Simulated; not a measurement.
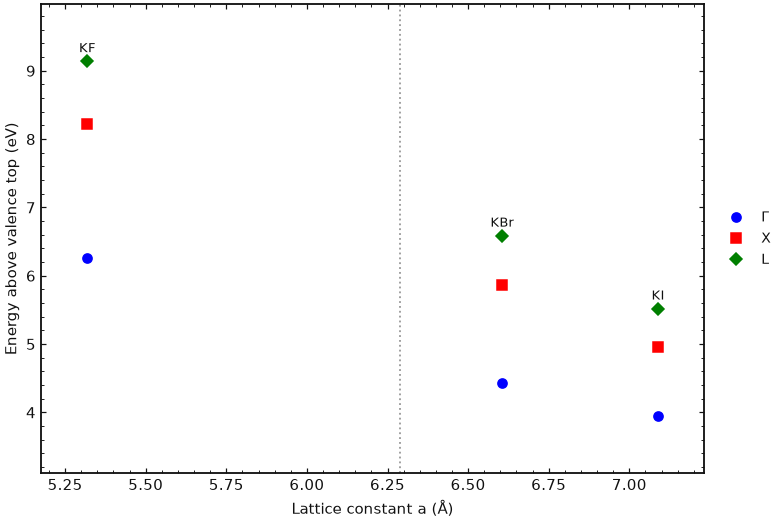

Lowest conduction level at each named k point, counted from the valence-band top at Γ, for four rocksalt crystals against the lattice constant, each in a cell relaxed with r2SCAN. All by the program with PBE, without spin-orbit coupling, no moments; potentials: built-in PAW set.

| compound | a (Å) | k mesh | Γ (eV) | X (eV) | L (eV) |
| --- | --- | --- | --- | --- | --- |
| KF | 5.318 | 8×8×8 | 6.26 | 8.23 | 9.14 |
| KBr | 6.605 | 6×6×6 | 4.43 | 5.87 | 6.58 |
| KI | 7.089 | 6×6×6 | 3.94 | 4.96 | 5.52 |

KCl (a = 6.290 Å, dotted line) is left out. Estimate its value at Γ.

A straight line through the other values at Γ gives 4.94 eV. The run gives 5.19 eV at Γ, 6.53 eV at X and 7.59 eV at L, so the line misses by 0.25 eV: a straight line in the lattice constant doesn't capture this level.

With the valence top at Γ, which of these have their lowest conduction level there too?

KF, KCl, KBr and KI (direct among these points).

LDA, GGA and most meta-GGA functionals understate gaps. Spin-orbit coupling is left out, which matters for I and Br.

Wall time of the runs with 2 atoms in the input: PBE single point (2 runs), 0.33 to 0.52 s each on 4 threads; PBE band structure (2 runs), 1.8 s each on 2 threads. They ran on various AMD EPYC, Arm Neoverse and Intel Xeon processors. The times give a sense of scale, and aren't a controlled comparison. The hosts were shared with other jobs. The program was a development build.
